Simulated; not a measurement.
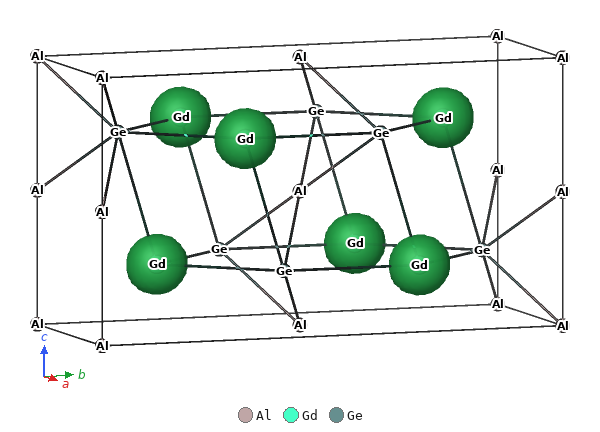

*GdAlGe. Isosurfaces of the spin density (up minus down) at +1.5 (green) and −1.5 e/Å³ (red), seen slightly off an axis. Sticks mark near contacts.*

Space group Cmcm; a cell that goes back to a database of computed crystals (as listed there, or changed since), not necessarily the ambient phase; spin-polarised.

These are results of an electronic-structure code, DFT PBE, scalar-relativistic, plane waves, PAW, not measurements.

Q: Describe the spin distribution.

A: The largest spin moments sit on Gd: +7.0 μB (×4) in one cell of 12 atoms: parallel moments (a ferromagnetic arrangement) in this solution. The cell of the calculation (6 atoms) carries 14.0 μB of net spin moment. Only one sign reaches the isovalue.

The PBE cell relaxation behind this (6 atoms in its input) needed 16 s (wall time) on 8 threads of AMD EPYC 9R45 (Zen 5), with a peak memory of 1.2 GiB. The host was shared, and the program was a development build.
